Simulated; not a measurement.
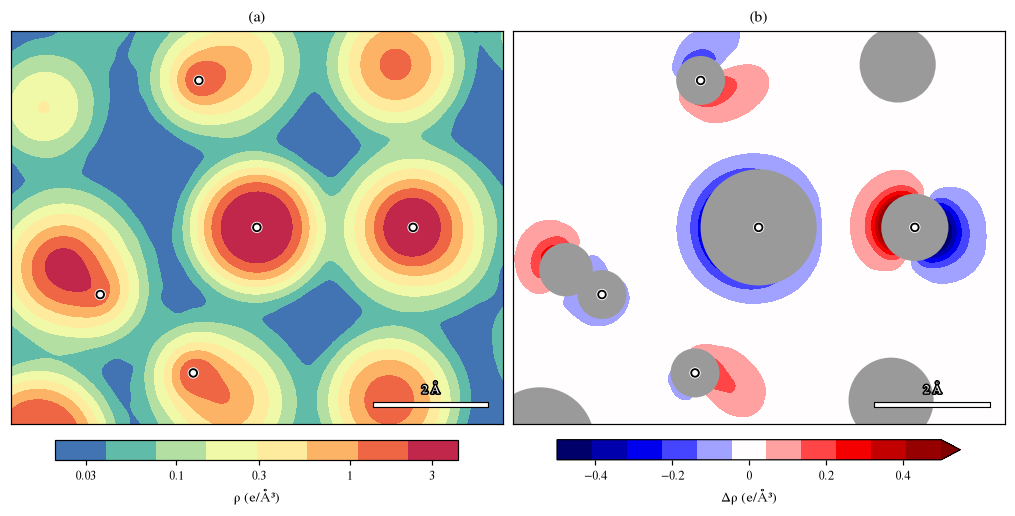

A point defect in RbH2N, in a 32-site supercell (relaxed): (a) valence pseudo-density and (b) its difference from the perfect crystal, on a plane through the defect site (centre) and two of its neighbours; periodic copies of the defect may show near the edges. Circles mark nuclei; grey discs cover the cores in (b).

Host space group P2_1/m; k mesh 2×2×2, Gaussian smearing of 0.05 eV; spin-polarised. The host cell comes from a database of computed structures, not from a measurement. Periodic copies of the defect are only 7.9 Å apart, so its states may overlap. The defect started at one place with small seeded moments; other sites and spin states weren't tried.

Computed with DFT PBE, scalar-relativistic, plane waves, PAW.

Question: Which defect is it: K on a rubidium site, interstitial Li or a nitrogen vacancy?

Answer: K on a rubidium site: the site holds an atom whose density differs from that of its host twins. Counted by group, the number of valence electrons is unchanged (the map also holds the semicore shells that the PAW files keep).

Run times: 94 s (neutral defect) and 2.9 s (perfect supercell), on 4 threads of Arm Neoverse V2, with other jobs on the host.
